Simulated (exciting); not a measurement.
**A series of single points on NbRu**

System: NbRu (Pm-3m, 2 atoms in the cell).
Method: Kohn-Sham DFT of a periodic cell, PBEsol (libxc), all-electron LAPW+lo, shipped species files, no spin polarisation (exciting sodium).

The 7 runs differ only in the geometry, by an even scaling of the cell at fixed fractional positions. The structure derives from an entry of the Crystallography Open Database.

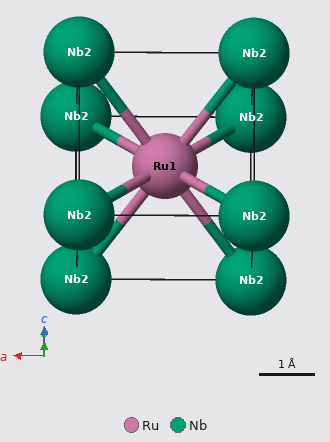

Figure 1. The structure of run 4 (ball-and-stick view of the cell of the calculation, seen at an oblique angle; atoms are numbered from 1 in the order of the input). An atom can appear more than once, as a periodic image.

## Input of run 4
```
<input>
  <title>NbRu</title>
  <structure speciespath="./" tshift="false" cartesian="true">
    <crystal scale="1.88972612463">
      <basevect>3.184000000000 0.000000000000 0.000000000000</basevect>
      <basevect>0.000000000000 3.184000000000 0.000000000000</basevect>
      <basevect>0.000000000000 0.000000000000 3.184000000000</basevect>
    </crystal>
    <species speciesfile="Ru.xml" rmt="2.3">
      <atom coord="3.008443990404 3.008443990404 3.008443990404"/>
    </species>
    <species speciesfile="Nb.xml" rmt="2.3">
      <atom coord="0.000000000000 0.000000000000 0.000000000000"/>
    </species>
  </structure>
  <groundstate do="fromscratch" ngridk="8 8 8" rgkmax="9" gmaxvr="14" lmaxapw="10" lmaxmat="10" lmaxvr="8" stype="Gaussian" swidth="0.00367493" nempty="18" ValenceRelativity="iora*" epsengy="1e-05" epspot="1e-05" maxscl="60" outputlevel="normal">
    <libxc exchange="XC_GGA_X_PBE_SOL" correlation="XC_GGA_C_PBE_SOL"/>
  </groundstate>
</input>
```

Command:
```bash
OMP_NUM_THREADS=1 exciting_smp
```

Run 2 has the same physical settings and fractional positions; its lattice vectors (Å) are:
```
   3.140968    0.000000    0.000000
   0.000000    3.140968    0.000000
   0.000000    0.000000    3.140968
```

## Results, with one run withheld

| run | volume per atom (Å³) | free energy per atom, from the lowest run given (meV) |
| --- | --- | --- |
| 1 | 15.171 | 0.54 |
| 2 | 15.494 | ? |
| 3 | 15.817 | 0.00 |
| 4 | 16.139 | 14.64 |
| 5 | 16.462 | 37.57 |
| 6 | 16.785 | 68.35 |
| 7 | 17.108 | 105.77 |

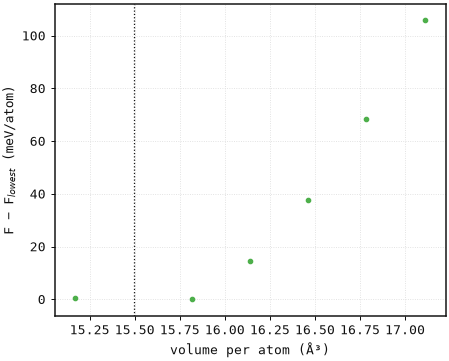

Figure 2. Free energy per atom of the runs given; the dotted line marks run 2.

Estimate the energy of run 2 from the others.

A cubic polynomial in V^(−2/3) (the Birch–Murnaghan form), fitted to the 6 runs given, misses them by at most 0.07 meV per atom. With x = V^(−2/3) − 0.15602 Å⁻², it reads F = 20.03 − 10265 x + 1.0434e+06 x² + 1.4505e+06 x³ (meV per atom). At run 2 it gives −5.05 meV per atom, and the run itself gives −5.01. The fit has its minimum at 15.496 Å³ per atom, where V d²F/dV² gives 253 GPa: the bulk modulus at this level, since symmetry fixes the shape and the positions.

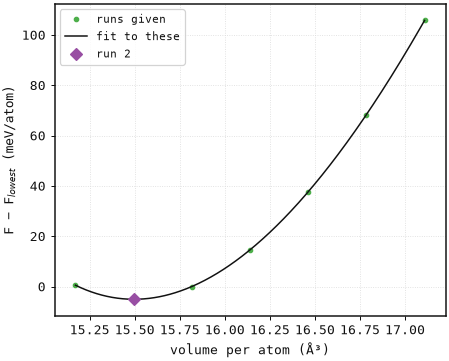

Figure 3. The fit and the withheld run.

## Some lines of the output (run 2)
```
[...]
 Absolute change in total energy   (target) :  0.924512E-03  ( 0.100000E-04)
 Total energy                               :     -8347.96921528
 Fermi energy                               :         0.51224131
 DOS at Fermi energy (states/Ha/cell)       :       107.86485290
 Absolute change in total energy   (target) :  0.119731E-03  ( 0.100000E-04)
 Total energy                               :     -8347.96920700
 Fermi energy                               :         0.51224133
 DOS at Fermi energy (states/Ha/cell)       :       107.86485494
 Absolute change in total energy   (target) :  0.827847E-05  ( 0.100000E-04)
 Total energy                               :     -8347.96920391
 DOS at Fermi energy (states/Ha/cell)       :       107.86484051
 Absolute change in total energy   (target) :  0.308463E-05  ( 0.100000E-04)
 Total energy                               :     -8347.96920487
 DOS at Fermi energy (states/Ha/cell)       :       107.86485151
```

Run times: 7 timed runs behind this (inputs of 2 atoms) took 53 to 61 s of wall time each (median 57 s), on one thread of Arm Neoverse V2. The hosts were shared, so the times are rough.
